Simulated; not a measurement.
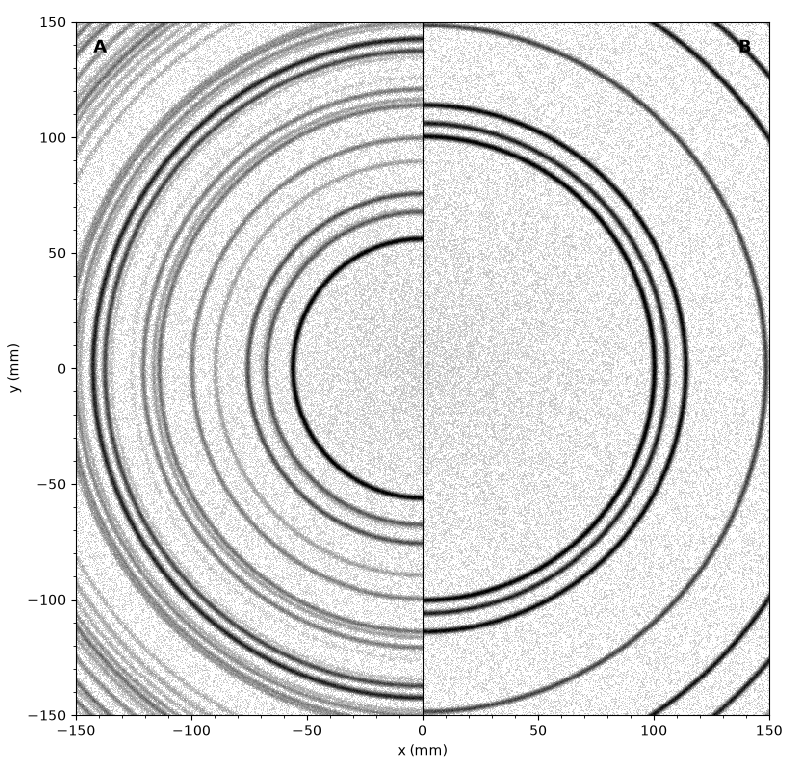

Simulated X-ray powder rings on a flat area detector normal to the beam: λ = 0.7107 Å, sample-to-detector distance 470 mm, axes in mm from the beam centre, for a fine-grained powder without texture. Kinematic intensities with B = 0.8 Å² for all atoms, without absorption; brightness goes as intensity to the power 0.4, clipped at the top, with counting noise. Reflections closer than the ring width show as one ring. The left and right halves show two different samples, each scaled to its strongest ring.

Structure 1:
```
CELL_PARAMETERS angstrom
6.09200 0.00000 0.00000
0.00000 9.74500 0.00000
-1.96094 0.00000 5.98832
ATOMIC_POSITIONS crystal
Mo 0.50000 0.35830 0.00000
Mo 0.50000 0.64170 0.00000
Cl 0.72100 0.83000 0.22300
Cl 0.27900 0.83000 0.77700
Cl 0.27900 0.17000 0.77700
Cl 0.72100 0.17000 0.22300
Cl 0.26600 0.00000 0.27400
Cl 0.73400 0.00000 0.72600
Mo 0.00000 0.85830 0.00000
Mo 0.00000 0.14170 0.00000
Cl 0.22100 0.33000 0.22300
Cl 0.77900 0.33000 0.77700
Cl 0.77900 0.67000 0.77700
Cl 0.22100 0.67000 0.22300
Cl 0.76600 0.50000 0.27400
Cl 0.23400 0.50000 0.72600
```

Structure 2:
```
Cu Cl
1.0
     3.91000    0.00000    0.00000
    -1.95500    3.38616    0.00000
     0.00000    0.00000    6.42000
Cu Cl
2 2
Cartesian
  0.0000 2.2574 0.0000
  1.9550 1.1287 3.2100
  0.0000 2.2574 2.4717
  1.9550 1.1287 5.6817
```

All cells are input geometries of electronic-structure calculations (not necessarily at equilibrium).

Q: Which structure gives which half?

A: Half A is structure 1 (MoCl3): 001 at 56.1 mm (d = 5.99 Å), 110 + 020 at 67.8 mm (d = 4.98 + 4.87 Å), 11-1 at 75.6 mm (d = 4.46 Å), 021 at 89.6 mm (d = 3.78 Å).
Half B is structure 2 (CuCl): 100 at 100.3 mm (d = 3.39 Å), 002 at 106.0 mm (d = 3.21 Å), 101 at 113.9 mm (d = 3.00 Å).

Cost: of two timed runs behind this (inputs of 4 to 8 atoms), the shorter took 5.1 s of wall time and the longer 24 s, on 2 threads (processor not recorded). The program was a development build.
